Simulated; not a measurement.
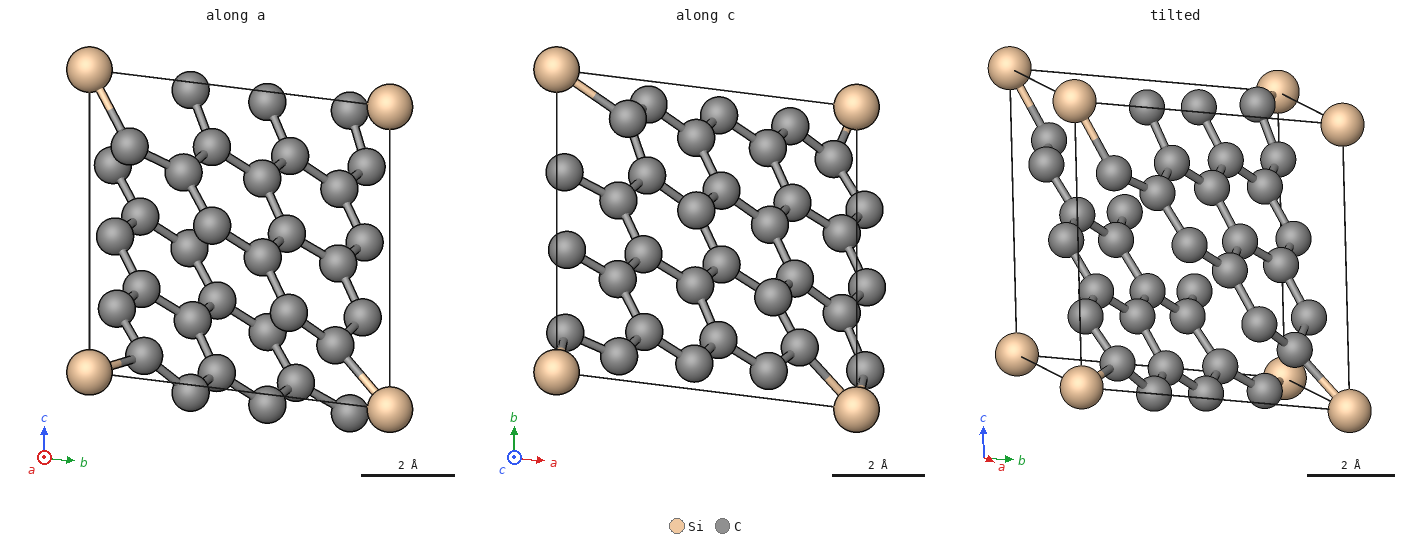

This ball-and-stick model is shown along the a axis, along the c axis and slightly off an axis. One simulation cell is framed, with atoms on its boundary repeated. Cell: a = 6.613 Å, b = 6.619 Å, c = 6.619 Å, α = 96.28°, β = 96.34°, γ = 96.34°.

Notes on the structure:

- The structure is one of SiC₃₀.
- Content of the cell: 1 Si, 30 C (Z = 1).
- Si is surrounded by four C in a distorted square planar arrangement at about 1.9 Å.
- The contacts within bonding distance build SiC30 layers parallel to (111).

The structure comes from a structure listed in the Materials Project, repeated into a supercell with a point defect put in. The atoms were relaxed in a fixed cell with DFT PBE+D3(BJ), scalar-relativistic, plane waves, PAW.

A run of the PBE+D3(BJ) relaxation behind this (31 atoms in its input) took 31 s of wall time on 4 threads of Intel Xeon 6975P-C (Granite Rapids), with a peak memory of 0.83 GiB. The host was shared, so the time is rough. The program was a development build.
